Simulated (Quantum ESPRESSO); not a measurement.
# Energy of KCl along an even scaling of the cell

System: KCl (Pm-3m, 2 atoms in the cell).
Method: Kohn-Sham DFT of a periodic cell, PBEsol, GBRV 1.5 PBEsol, no spin polarisation (Quantum ESPRESSO 7.5).

The 7 runs differ only in the geometry, by an even scaling of the cell at fixed fractional positions. The structure derives from a Materials Project entry.

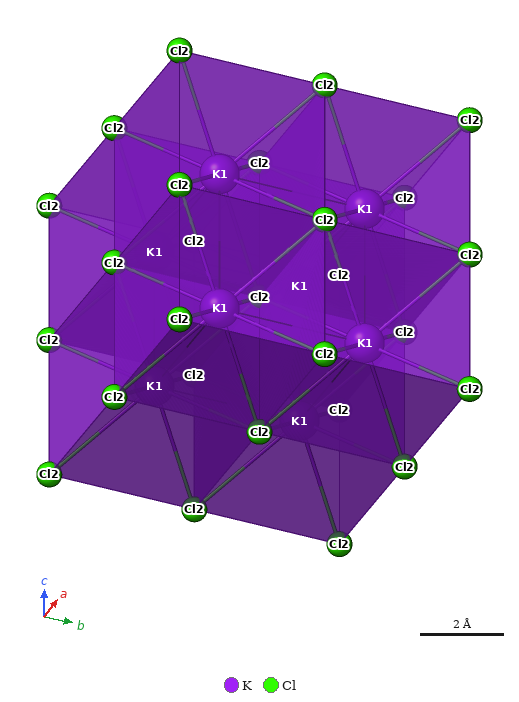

Figure 1. The structure of run 4 (polyhedral view of the cell of the calculation, seen at an oblique angle; polyhedra are completed across the faces of the cell; atoms are numbered from 1 in the order of the input).

## Input of run 4
```
&CONTROL
  calculation = 'scf'
  prefix = 'pwscf'
  outdir = './tmp'
  pseudo_dir = './pseudo'
  tstress = .true.
  disk_io = 'nowf'
/
&SYSTEM
  ibrav = 0
  nat = 2
  ntyp = 2
  ecutwfc = 45
  ecutrho = 360
  nbnd = 14
  occupations = 'smearing'
  smearing = 'fd'
  degauss = 0.00367493
/
&ELECTRONS
  conv_thr = 4d-10
  electron_maxstep = 120
  mixing_beta = 0.5
/
ATOMIC_SPECIES
K     39.0983 k_pbesol_v1.4.uspp.F.UPF
Cl    35.4500 cl_pbesol_v1.4.uspp.F.UPF
CELL_PARAMETERS angstrom
   3.8391960000    0.0000000000    0.0000000000
   0.0000000000    3.8391960000    0.0000000000
   0.0000000000    0.0000000000    3.8391960000
ATOMIC_POSITIONS crystal
K      0.0000000000    0.0000000000    0.0000000000
Cl     0.5000000000    0.5000000000    0.5000000000
K_POINTS automatic
7 7 7 0 0 0
```

Command:
```bash
OMP_NUM_THREADS=1 mpirun -n 2 pw.x -nk 2 -in pw.in > pw.out
```

Run 6 differs from it as follows:
```diff
-   3.8391960000    0.0000000000    0.0000000000
-   0.0000000000    3.8391960000    0.0000000000
-   0.0000000000    0.0000000000    3.8391960000
+   3.8897175305    0.0000000000    0.0000000000
+   0.0000000000    3.8897175305    0.0000000000
+   0.0000000000    0.0000000000    3.8897175305
```

## Results, with one run withheld

```tsv
run	volume per atom (Å³)	free energy per atom, from the lowest run given (meV)	pressure (GPa)	gap on the mesh (eV)
1	26.596	0.00	−0.60	4.90
2	27.162	2.11	−0.99	4.81
3	27.728	5.53	−1.33	4.72
4	28.294	10.10	−1.64	4.64
5	28.860	15.74	−1.91	4.57
6	29.426	?	?	?
7	29.991	29.53	−2.34	4.42
```

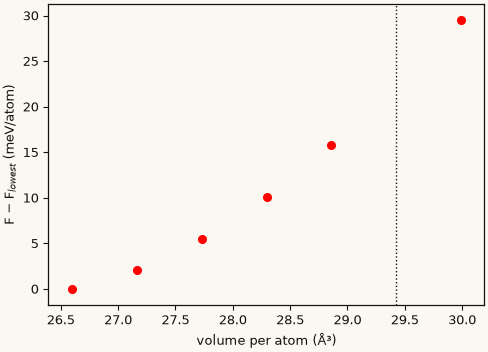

Figure 2. Free energy per atom of the runs given; the dotted line marks run 6.

Fit the runs given and predict run 6.

A cubic polynomial in V^(−2/3) (the Birch–Murnaghan form), fitted to the 6 runs given, misses them by at most 0.02 meV per atom. With x = V^(−2/3) − 0.10827 Å⁻², it reads F = 8.1676 − 3233.6 x + 2.914e+05 x² + 1.1862e+06 x³ (meV per atom). At run 6 it gives 22.24 meV per atom, and the run itself gives 22.23. The slope of the fit gives a pressure −dF/dV of −1.96 GPa there, and the run prints −2.14 GPa. The two needn't agree exactly: the fit is approximate, and the printed stress carries an error of its own. The fit has no minimum inside this range. The gap on the mesh goes, without turning, from 4.90 eV in run 1 to 4.42 eV in run 7; run 6 has 4.49 eV. These are gaps of this functional on this mesh, which can miss the band edges; they aren't the measured gap.

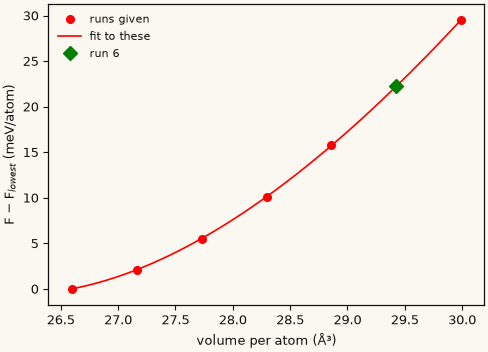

Figure 3. The fit and the withheld run.

## Some lines of the output (run 6)
```
[...]
     number of k points=    20  Fermi-Dirac smearing, width (Ry)=  0.0037
     total energy              =     -90.38252028 Ry
     total energy              =     -90.39964945 Ry
     total energy              =     -90.40033152 Ry
     total energy              =     -90.40041965 Ry
     total energy              =     -90.40042996 Ry
     total energy              =     -90.40043192 Ry
     total energy              =     -90.40043200 Ry
     total energy              =     -90.40043203 Ry
     the Fermi energy is     3.1540 ev
!    total energy              =     -90.40043203 Ry
     The total energy is F=E-TS. E is the sum of the following terms:
     Computing stress (Cartesian axis) and pressure
          total   stress  (Ry/bohr**3)                   (kbar)     P=      -21.40
```

Notes on the run: negative rho.

Cost: 7 timed runs behind this (PBEsol single point; inputs of 2 atoms) took 7.8 to 8.7 s of wall time each (median 8.2 s), on 2 MPI ranks of Arm Neoverse V2. The hosts were shared with other jobs.
